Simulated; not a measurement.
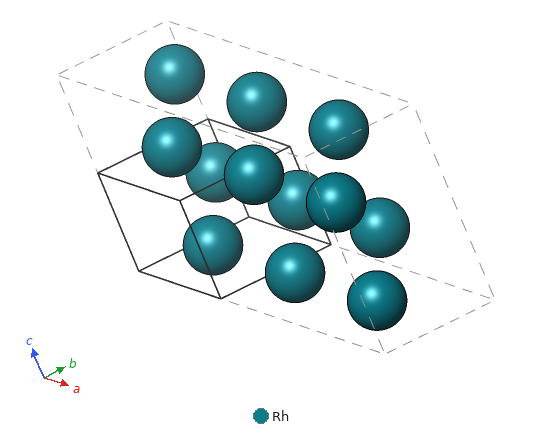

Spheres-only representation of a periodic structure, projected from a general direction. One conventional unit cell is drawn solid; the view covers 3×1×2 cells. Cell: a = 2.731 Å, b = 4.428 Å, c = 2.731 Å, α = 90.00°, β = 120.00°, γ = 90.00°.

What structure is drawn here?

- The element is rhodium.
- It is primitive monoclinic, space group P2_1/m (No. 11).
- The cell holds two atoms.
- The Rh atoms are each bonded to ten Rh at about 2.6 to 2.7 Å. Some metal-metal contacts may not be counted.

Origin of the cell: a structure listed in the Materials Project. The cell was then strained or its atoms displaced on purpose. It went into a calculation with the program.

At this level of theory the cell isn't at rest (forces up to 1.1 eV/Å), so its distances can differ from those at equilibrium, the more so the softer the solid.

The PBE single point behind this (2 atoms in its input) took 30 s of wall time on one thread (processor not recorded). Launch command: `dft run input.yaml --threads 1 --pin off --max-ram 1331MiB --backend cpu --events-out ev --progress --plain --runs-dir out`. The program was a development build.
